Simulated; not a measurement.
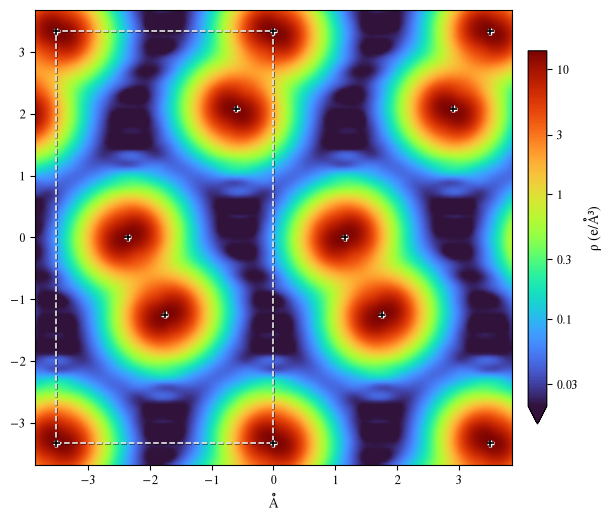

The valence pseudo-density on a plane through atoms (crosses mark nuclei in the plane).

Level of theory: DFT PBE+D3(BJ), scalar-relativistic, plane waves, PAW.

Candidates:
A. F, a = 5.90 Å, b = 3.51 Å, c = 6.66 Å, α = 90.00°, β = 91.10°, γ = 90.00°. Space group C2/c; not relaxed (largest force 1.0 eV/Å); computed pressure about 2 GPa in this cell.
B. PbS, a = 5.93 Å, b = 5.93 Å, c = 5.95 Å, α = 90.00°, β = 90.00°, γ = 90.00°. Space group I4/mmm.
C. Rb, a = 4.57 Å, b = 4.57 Å, c = 37.58 Å, α = 90.00°, β = 90.00°, γ = 120.00°. Space group R-3m; a cell that goes back to a database of computed crystals (as listed there, or changed since), not necessarily the ambient phase; computed without spin polarisation.

> Which system is this?

Candidate A: F on the (100) plane of the conventional cell, which holds F. F–F (1.39 Å): ρ is about 2.1 e/Å³ halfway.

Timing: 3 timed runs behind this (inputs of 3 to 4 atoms) needed 6.1 s to 3.4 min of wall time each, on one thread of AMD EPYC 9R45 (Zen 5) or Arm Neoverse V2. The hosts were shared, so the times are rough. The program was a development build.
